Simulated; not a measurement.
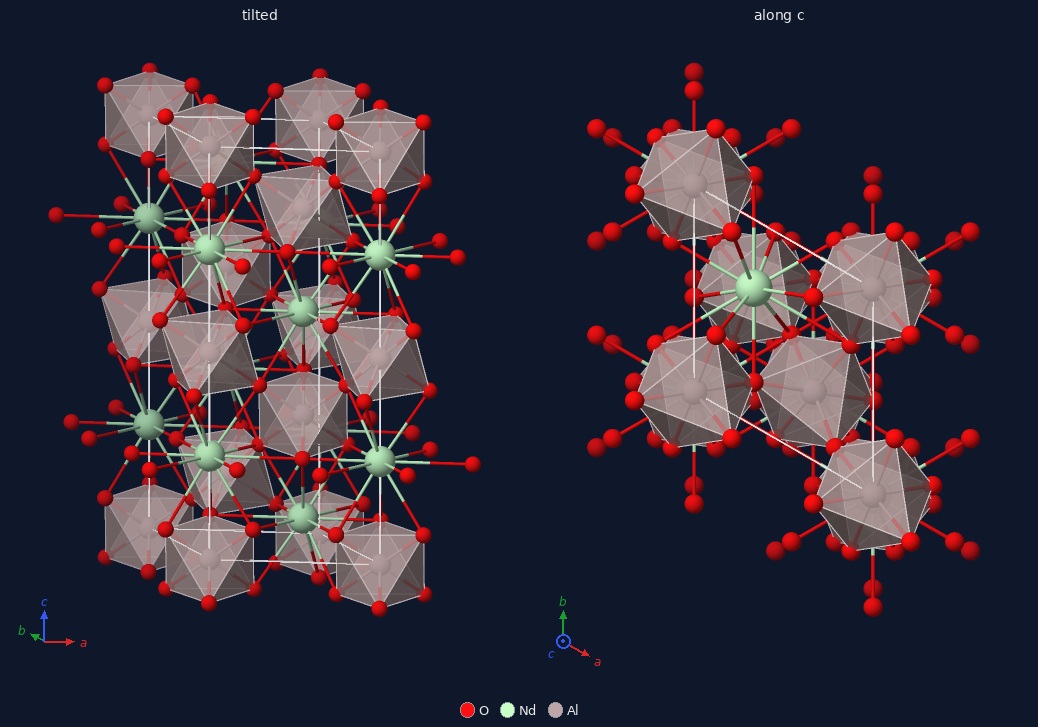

Drawn in the polyhedral manner and seen slightly off an axis and along the c axis. The lines enclose the conventional unit cell; boundary atoms appear with their images. Some atoms of the next cells are drawn as well.

Lattice parameters: a = 5.339 Å, b = 5.339 Å, c = 12.996 Å, α = 90.00°, β = 90.00°, γ = 120.00°.

Bonding distances used: Al–O up to 2.39 Å, Nd–O up to 3.07 Å (cut-off distances).

The composition is NdAlO₃.

Q: What lattice type does the structure have?

A: Rhombohedral (trigonal R) lattice; the crystal system is trigonal.

Q: How many neighbours does Nd have, and of what kind?

A: Twelve O at about 2.4 to 2.9 Å.

Q: Describe the environment of the Al atoms.

A: Each Al has six O in an octahedral arrangement at about 1.9 Å.

Q: In how many dimensions do the bonds extend?

A: The bonds build a three-dimensional framework.

Q: What polyhedra appear, and what do they share?

A: The polyhedra are AlO6 octahedra; they share corners.

It goes back to a structure as deposited in the Crystallography Open Database. Earlier steps of the study may have refined or changed the cell and positions. It went into a calculation with the program.

Time and hardware: the run behind this (10 atoms in its input) took 4.8 min of wall time on 4 threads (processor not recorded). The program was a development build.
